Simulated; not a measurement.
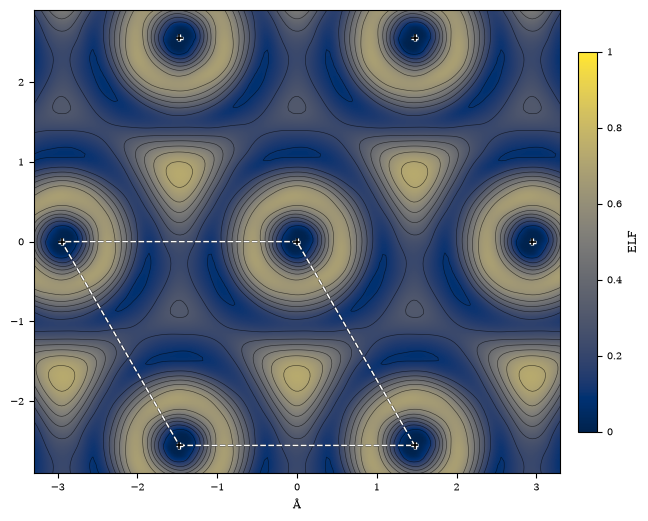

The ELF on a plane through atoms (crosses mark nuclei in the plane).

Method: Kohn-Sham DFT of a periodic cell, PBE, built-in PAW.

Candidates:
A. Ti, a = 2.95 Å, b = 2.95 Å, c = 4.68 Å, α = 90.00°, β = 90.00°, γ = 120.00°. Space group P6₃/mmc.
B. Sc₂C, a = 3.38 Å, b = 3.38 Å, c = 5.72 Å, α = 90.00°, β = 90.00°, γ = 120.00°. Space group P-3m1; a structure from a database of computed crystals, not necessarily the ambient phase; not relaxed (largest force 0.4 eV/Å); computed pressure about −4 GPa in this cell.
C. Sr₃SnO, a = 5.12 Å, b = 5.12 Å, c = 5.12 Å, α = 90.00°, β = 90.00°, γ = 90.00°. Space group Pm-3m.

Q: Which system is this?

A: Candidate A: Ti on the (001) plane of the conventional cell, which holds Ti. Ti–Ti (2.95 Å): the ELF is about 0.25 at the midpoint: no localised pair shows between them.

Time and hardware: 3 timed runs behind this (PBE single point; inputs of 2 to 5 atoms) took 1.2 to 2.4 s of wall time each, on 1 to 2 threads of Arm Neoverse V1 or Intel Xeon at 2.3 GHz. The hosts were shared, so the times are rough. The program was a development build.
